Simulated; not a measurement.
The coordinates of a crystal:

```yaml
crystal:
  lattice:
    - [4.16623, 0.00000, 0.00000]
    - [-2.08311, 3.60806, 0.00000]
    - [0.00000, 0.00000, 20.43201]
  atoms:
    - { symbol: Ga, position: [0.66667, 0.33333, 0.32828] }
    - { symbol: Ga, position: [0.33333, 0.66667, 0.17141] }
    - { symbol: Sb, position: [0.33333, 0.66667, 0.04193] }
    - { symbol: As, position: [0.66667, 0.33333, 0.20838] }
    - { symbol: Ga, position: [0.33333, 0.66667, 0.66161] }
    - { symbol: Ga, position: [0.00000, 0.00000, 0.50475] }
    - { symbol: Sb, position: [0.00000, 0.00000, 0.37526] }
    - { symbol: As, position: [0.33333, 0.66667, 0.54171] }
    - { symbol: Ga, position: [0.00000, 0.00000, 0.99494] }
    - { symbol: Ga, position: [0.66667, 0.33333, 0.83808] }
    - { symbol: Sb, position: [0.66667, 0.33333, 0.70860] }
    - { symbol: As, position: [0.00000, 0.00000, 0.87504] }
```

### Summarise the structure in words.

Formula: Ga2SbAs. The structure has R3m (No. 160) symmetry and a rhombohedral (trigonal R) lattice. The cell comprises 3 formula units: 6 Ga, 3 Sb, 3 As. The Sb atoms are each bonded to four Ga in a tetrahedral arrangement at 2.59 to 2.65 Å. Each As atom has four Ga in a tetrahedral arrangement at 2.45 to 2.52 Å around it. Ga takes two kinds of site: 3a with three Sb and one As in a tetrahedral arrangement (2.59 Å to Sb, 2.45 Å to As); 3a with three As and one Sb in a tetrahedral arrangement (2.52 Å to As, 2.65 Å to Sb). The bonds build a three-dimensional framework.

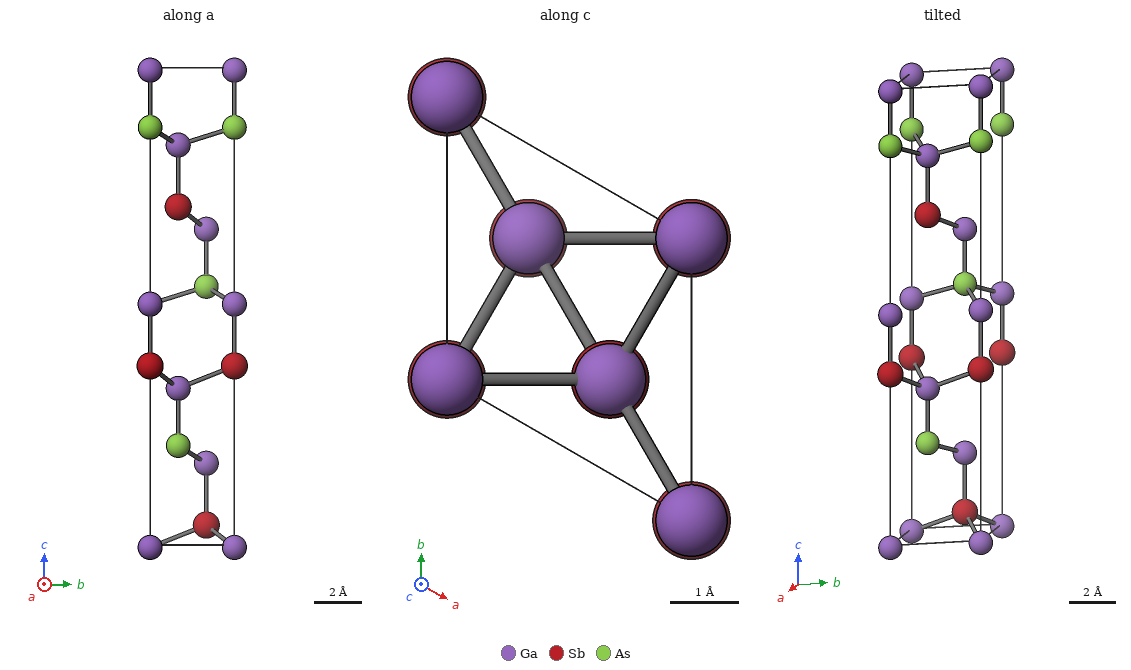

An orthographic ball-and-stick view of the structure, along the a axis, along the c axis and slightly off an axis. One conventional unit cell is framed, with atoms on its boundary repeated.

The structure comes from a structure listed in the Materials Project, with elements exchanged, so it need not be a known form of the compound. A relaxation with DFT PBEsol, scalar-relativistic, plane waves, PAW gave the geometry drawn.

Timing: a run of the PBEsol cell relaxation behind this (4 atoms in its input) needed 2.4 min (wall time) on one thread of Intel Xeon 6975P-C (Granite Rapids), with a peak memory of 0.8 GiB. Launch command: `dft run input.yaml --threads 1 --pin off --max-ram 2560MiB --backend cpu --events-out ev --progress --plain --runs-dir out`. The host was shared, and the program was a development build.
